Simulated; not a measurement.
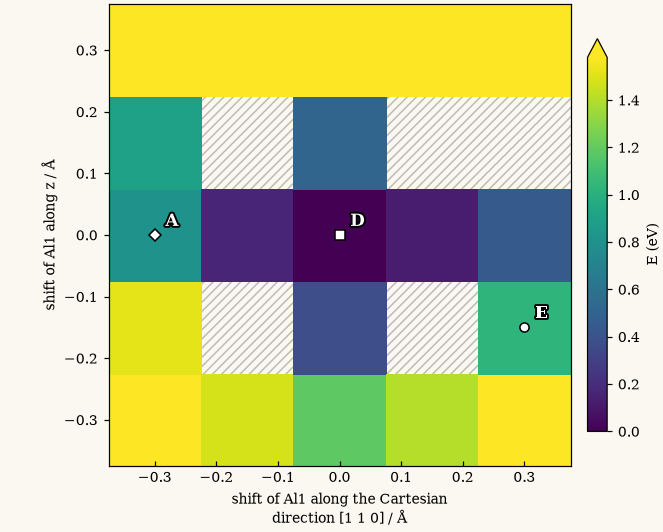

Al2O3 (P-3m1, No. 164; 5 atoms in the cell). 
- Atom Al1 is moved over a plane while all other atoms and the cell stay fixed (its periodic images move with it) (x along [1 0 0], y along [1 2 0], z along [0 0 1] of the conventional cell).
- First axis: shift of Al1 along the Cartesian direction [1 1 0]. Second axis: shift of Al1 along z.
- The grid has 5 × 5 points. At 5 points there is no value.
- Points are written as (first, second).
- All energies are given in eV per cell relative to the lowest grid point.
- The reference cell is the one listed in the database, not relaxed at this level.
- Method: DFT PBEsol, scalar-relativistic, plane waves, PAW. Settings: cutoff 420 eV, k-mesh 12×12×4 in the order of the run's cell vectors, gaussian smearing 0.05 eV, no spin polarisation.

The picture shows one coloured cell a grid point, one colour for all values above the top of the scale, hatched blanks where no value was computed, lettered points.

> Rank the lettered points by energy, lowest first.

D (0.00 eV), A (0.80 eV), E (1.03 eV).
